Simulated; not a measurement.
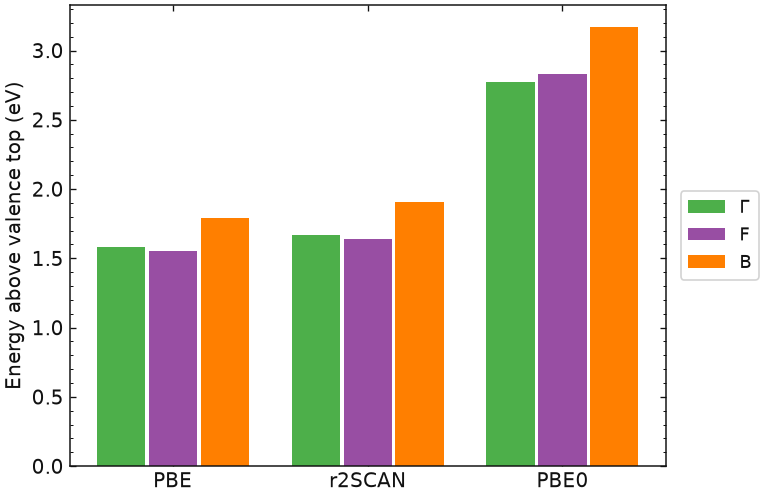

Lowest conduction level at each named k point, counted from the valence-band top at Z, by several methods on one cell of B, space group R-3m (No. 166), 12 atoms in the primitive cell, relaxed with r2SCAN; a = 4.899 Å, c = 12.514 Å (hexagonal axes). All runs are without spin-orbit coupling and carry no moments. In reduced coordinates of the cell that was run, F is (0.5, 0.5, 0), B is (0.757, 0.5, 0.243) and Z is (0.5, 0.5, 0.5). In some of the methods the smallest gap lies off these points.

| method | program | Γ (eV) | F (eV) | B (eV) |
| --- | --- | --- | --- | --- |
| PBE | unnamed code | 1.58 | 1.55 | 1.79 |
| r2SCAN | unnamed code | 1.67 | 1.64 | 1.91 |
| PBE0 | unnamed code | 2.77 | 2.83 | 3.17 |

Q: Estimate the HSE06 values. It was run as: HSE06, built-in PAW set, 4×4×4 k mesh, 420 eV cutoff, fixed occupations.

A: HSE06 screens off the long-range part of PBE0's exact exchange, so it lies between PBE and PBE0, here 0.67 eV under PBE0 at Γ. HSE06 gives 2.10 eV at Γ, 2.15 eV at F and 2.49 eV at B, which is +0.52 eV from PBE at Γ.

Q: Does HSE06 shift these levels rigidly from PBE?

A: The shifts are +0.52 eV at Γ, +0.60 eV at F and +0.70 eV at B, and at points that aren't plotted +0.63 eV (L), +0.73 eV (Z) and +0.72 eV (Q): over the named points that both runs hold, a spread of 0.21 eV on a mean of 0.65 eV, so one shift describes them only roughly.

Q: How do the methods rank at Γ?

A: From low to high: PBE 1.58, r2SCAN 1.67, HSE06 2.10, PBE0 2.77 eV.

Settings. PBE: built-in PAW set, 6×6×6 k mesh, 420 eV cutoff, Fermi-Dirac smearing of 0.02 eV. r2SCAN: built-in PAW set, 6×6×6 k mesh, 500 eV cutoff, fixed occupations. PBE0: built-in PAW set, 4×4×4 k mesh, 420 eV cutoff, fixed occupations.

The cell comes from a database of computed structures, and whether it is the stable form of this composition wasn't checked. r2SCAN, HSE06 and PBE0: the PAW data sets were made with another functional. LDA, GGA and most meta-GGA functionals understate gaps. HSE06 and PBE0: the k mesh is thin for exact exchange. Over all k points computed the smallest gap is 1.60 eV in r2SCAN, from the valence top at Z to the conduction bottom at a point off the named ones. In reduced coordinates of the cell that was run, L is (0.5, 0, 0), Z is (0.5, 0.5, 0.5) and Q is (0.628, 0.372, 0).

Wall times with 12 atoms in the input: r2SCAN single point, 19 s; PBE band structure, 20 s; PBE0 single point, 23 s; HSE06 single point, 52 s. They ran on one NVIDIA H100 GPU, with 2 threads of AMD EPYC 7R13 (Zen 3). This isn't a like-for-like benchmark. The hosts were shared, so the times are rough. The program was a development build.
